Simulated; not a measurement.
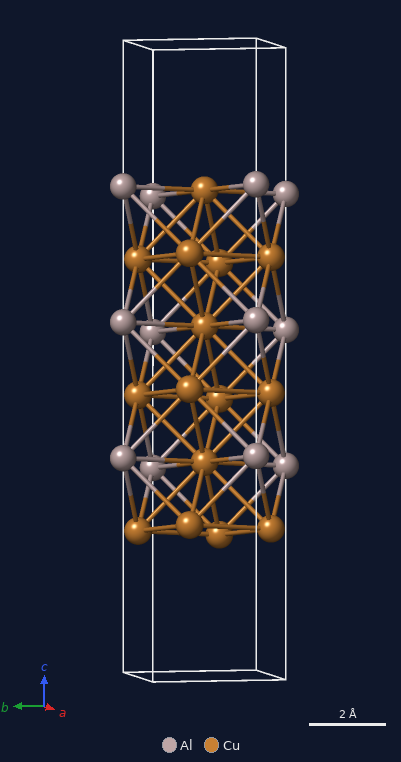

Ball-and-stick representation of a periodic structure, projected from a general direction. One simulation cell is framed, with atoms on its boundary repeated.

What is this?

The solid is AlCu3. Atoms per cell: 12 (3 Al, 9 Cu). Al takes three kinds of site: 1a with twelve Cu in a cuboctahedral arrangement at about 2.6 Å; 1a with twelve Cu in a cuboctahedral arrangement at about 2.6 Å; 1a with eight Cu at about 2.6 Å. Counting contacts within bonding distance, the coordination numbers are Cu 8 to 12 (mean 10.7). The contacts within bonding distance build AlCu3 layers parallel to (001).

The structure was taken from a structure listed in the Materials Project. The crystal was then opened or pressed together across a cut. A calculation with the program used it as input.

The PBEsol single point behind this (12 atoms in its input) took 2.9 min of wall time on 2 threads of Arm Neoverse V1, with a peak memory of 1.5 GiB. The host was shared, and the program was a development build.
